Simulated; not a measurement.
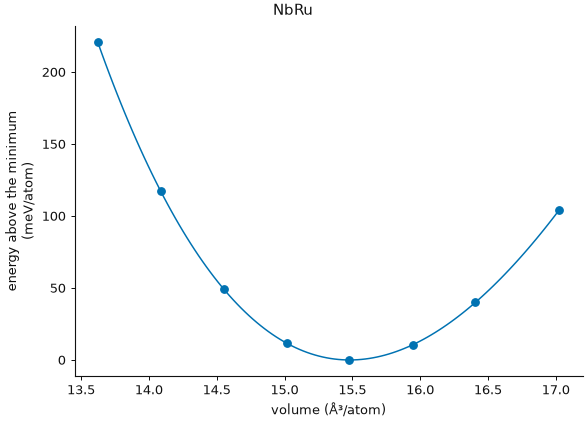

Computed with an electronic-structure code: third-order Birch-Murnaghan fit to density functional energies at scaled volumes of the given relaxed cell, shape and atoms relaxed at each volume (as far as symmetry leaves them free); energies count from the fitted minimum; plane waves with PAW datasets, Γ-centred k mesh. Level: PBEsol, no spin polarisation.

```csv
setting,value
wave cutoff,420 eV
k mesh,14×14×12
occupations,Gaussian
smearing width,0.1 eV
```

Cell as given: a = 3.025 Å, b = 3.025 Å, c = 3.382 Å, α = 90.00°, β = 90.00°, γ = 90.00°; 2 atoms.

Caption: Energy above the minimum against volume for NbRu, space group P4/mmm (No. 123).

A third-order Birch–Murnaghan fit gives V0 = 15.48 Å³/atom, B0 = 255 GPa and B′ = 4.2. The energy above the minimum is 221.0 meV/atom at volume 13.622 Å³/atom and 104.4 meV/atom at 17.027 Å³/atom; the lowest computed point is at volume 15.479 Å³/atom (−0.1 meV/atom), in a single well. The solid is metallic at every point.

Wall time of the runs with 2 atoms in the input, where recorded: PBEsol fixed-volume relaxation (7 runs), 18 to 24 s each on one thread of Arm Neoverse V1; PBEsol cell relaxation, 37 s on one thread of Arm Neoverse V2. This isn't a like-for-like benchmark. The hosts were shared with other jobs. The program was a development build.
